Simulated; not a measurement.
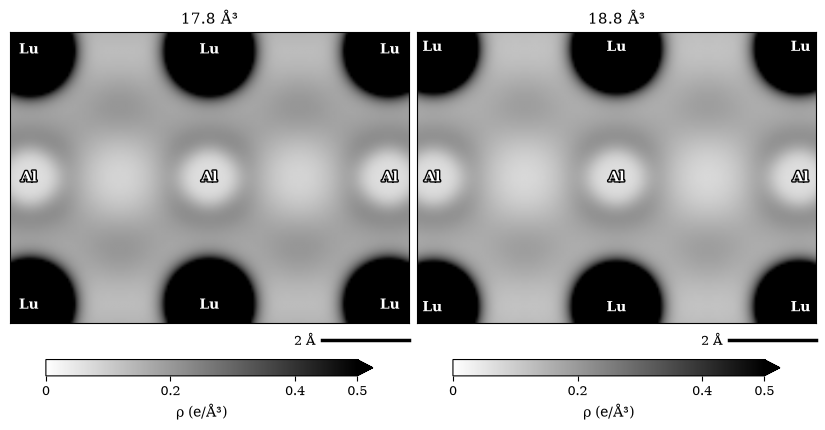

LuAl3. The valence pseudo-density of cells scaled evenly to different volumes (given per atom above each panel), on the (110) plane of each (indices in the axes of the cell below), at one length scale and on one colour scale.

A structure from a database of computed crystals, not necessarily the ambient phase.

Method: Kohn-Sham DFT of a periodic cell, PBEsol, built-in PAW.

The largest cell:

```
Lu Al
1.0
     4.22340    0.00000    0.00000
     0.00000    4.22340    0.00000
     0.00000    0.00000    4.22340
Lu Al
1 3
Direct
  0.00000 0.00000 0.00000
  0.50000 0.00000 0.50000
  0.50000 0.50000 0.00000
  0.00000 0.50000 0.50000
```

| volume (Å³/atom) | Lu–Al contact in the plane (Å) | ρ at its midpoint (e/Å³) | pressure (GPa) | 
| --- | --- | --- | --- |
| 17.75 | 2.928 | 0.193 | 0.2 | 
| 18.11 | 2.948 | ? | ? | 
| 18.83 | 2.986 | 0.178 | −4.4 | 

Q: Estimate the missing row, and compare with the calculation.

A: Over the known rows ln ρ falls by 1.39 per Å of Lu–Al distance (the line through the two), which gives 0.188 e/Å³ at 2.948 Å; the calculation gives 0.188 e/Å³. For the pressure, a straight line in volume between the neighbouring rows gives −1.3 GPa; the calculation gives −1.5.

Time and hardware: 3 timed runs behind this (PBEsol single point; inputs of 4 atoms) took 2.4 to 2.8 s of wall time each, on one thread of Intel Xeon at 2.3 GHz. Launch command: `dft run input.yaml --threads 1 --pin off --max-ram 3584MiB --backend cpu --events-out ev --progress --plain --runs-dir out`. The hosts were shared, and the program was a development build.
